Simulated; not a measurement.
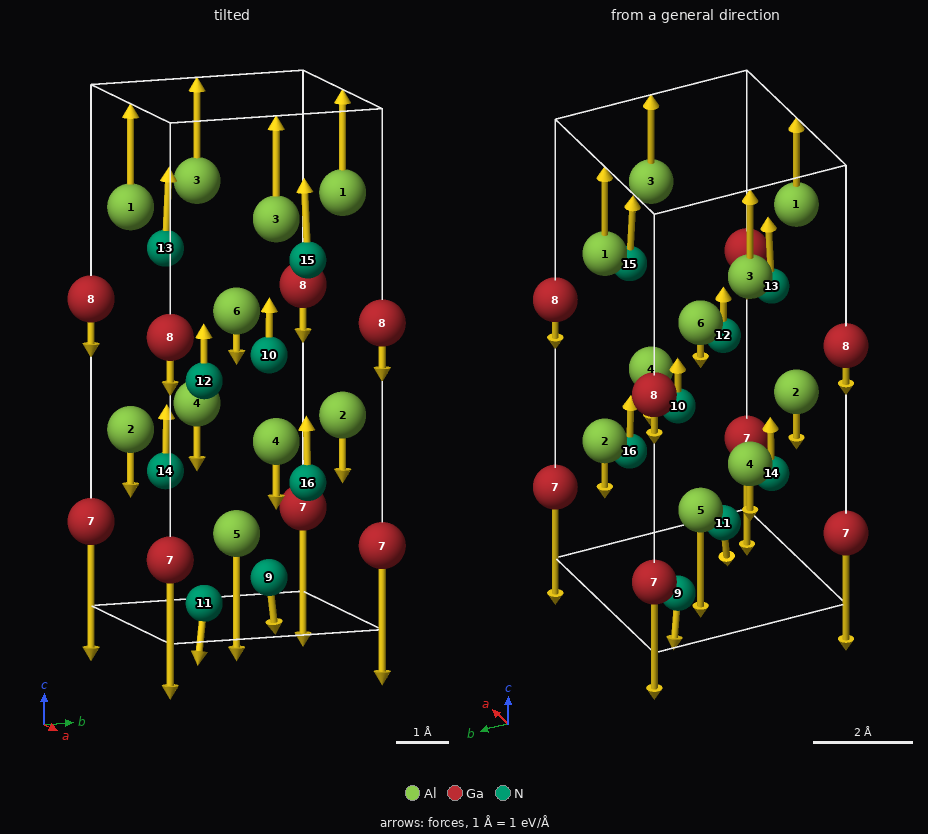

Structure drawing (spheres-only), viewed slightly off an axis and from a general direction. Thin lines show the simulation cell, with boundary atoms drawn in all their periodic places. The arrows are the computed forces on the atoms.

System: Al3GaN4. Results below were computed with DFT r2SCAN, scalar-relativistic, plane waves, PAW; the settings were plane-wave cutoff 500 eV, 5×5×3 k-points, Gaussian smearing of 0.05 eV, no spin polarisation.

> Do the forces show a relaxed structure?

No. The atoms still feel forces of up to about 2.3 eV/Å, far above a usual threshold of 0.01 to 0.03 eV/Å.

It derives from a structure listed in the Materials Project. The crystal was then opened or pressed together across a cut. A calculation with the program used it as input.

Timing: the r2SCAN single point behind this (16 atoms in its input) took 40 s of wall time on 2 threads of Arm Neoverse V2, with a peak memory of 0.85 GiB. The host was shared, so the time is rough. The program was a development build.
